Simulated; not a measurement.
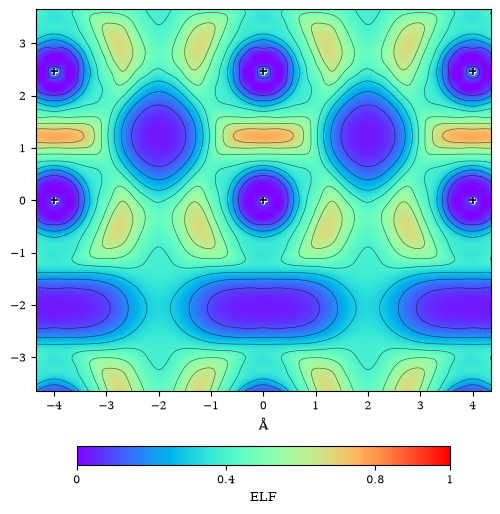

The electron localisation function on a plane through atoms (crosses mark nuclei in the plane).

All numbers below come from an electronic-structure code, DFT PBEsol, scalar-relativistic, plane waves, PAW.

Candidates:
A. Ge, a = 4.00 Å, b = 4.00 Å, c = 6.59 Å, α = 90.00°, β = 90.00°, γ = 120.00°. Space group P6₃/mmc; a structure from a database of computed crystals, not necessarily the ambient phase.
B. Pt, a = 3.21 Å, b = 3.21 Å, c = 3.21 Å, α = 90.00°, β = 90.00°, γ = 90.00°. Space group Im-3m; a structure from a database of computed crystals, not necessarily the ambient phase; changed on purpose from its base cell (strain +0.030 along x and y, +0.030 along z, atoms carried along); computed pressure about −19 GPa in this cell.
C. AlAs (slab), a = 4.04 Å, b = 4.04 Å, c = 25.79 Å, α = 90.00°, β = 90.00°, γ = 120.00°. Not relaxed (largest force component 0.7 eV/Å).

### Which system is this?

Candidate A: Ge on the (010) plane of the conventional cell, which holds Ge. Ge–Ge (2.47 Å): the ELF peaks at about 0.75 between the atoms.

Wall times: PBEsol single point (2 runs), 5.7 to 35 s each on 1 to 2 threads; PBEsol cell relaxation (4 atoms), 24 s on 2 threads. They ran on Intel Xeon Platinum 8259CL (Skylake/Cascade Lake). The times give a sense of scale, and aren't a controlled comparison. The hosts were shared, so the times are rough. The program was a development build.
